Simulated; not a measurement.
```cif
data_structure
_symmetry_space_group_name_H-M 'P 1'
_symmetry_Int_Tables_number 1
_cell_length_a 3.6537
_cell_length_b 3.6537
_cell_length_c 3.6537
_cell_angle_alpha 90.000
_cell_angle_beta 90.000
_cell_angle_gamma 90.000
_cell_volume 48.77
loop_
_atom_site_label
_atom_site_type_symbol
_atom_site_fract_x
_atom_site_fract_y
_atom_site_fract_z
_atom_site_occupancy
Pb1 Pb 0.00000 0.00000 0.00000 1
S1 S 0.50000 0.50000 0.50000 1
```

Space group Pm-3m; a cell that goes back to a database of computed crystals (as listed there, or changed since), not necessarily the ambient phase; computed pressure about −5 GPa in this cell.

Method: Kohn-Sham DFT of a periodic cell, LDA, built-in PAW.

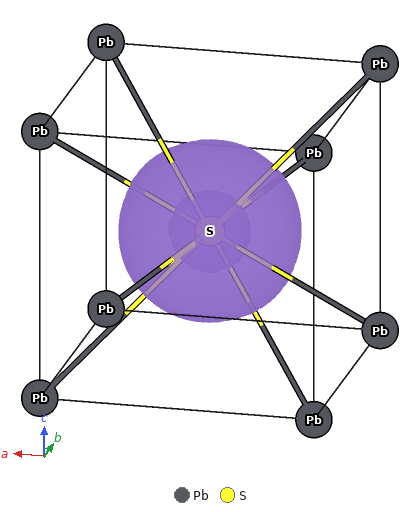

PbS. Isosurface of the ELF at 0.7 (purple), seen at an oblique angle. Only the valence region is drawn (cores and ρ < 0.01 e/Å³ removed). Sticks mark near contacts.

Core electrons are frozen (PAW), and the valence fields are smoothed inside the atomic spheres.

What do the ELF domains correspond to?

Answer. The ELF exceeds this value in one region wrapped around S (its valence shell), counted in one cell of 2 atoms. Regions shared between cells count once. Along the contacts the grid gives the following. Pb–S (3.16 Å): the ELF peaks at about 0.85 in the valence shell of S, 0.8 Å from its nucleus, and drops to about 0.20 between the two atoms.

The LDA single point behind this (2 atoms in its input) took 1.3 s on 2 threads of Intel Xeon at 2.7 GHz, with a peak memory of 0.31 GiB. Launch command: `dft run input.yaml --threads 2 --pin off --max-ram 5632MiB --backend cpu --events-out ev --progress --plain --runs-dir out`. The host was shared, and the program was a development build.
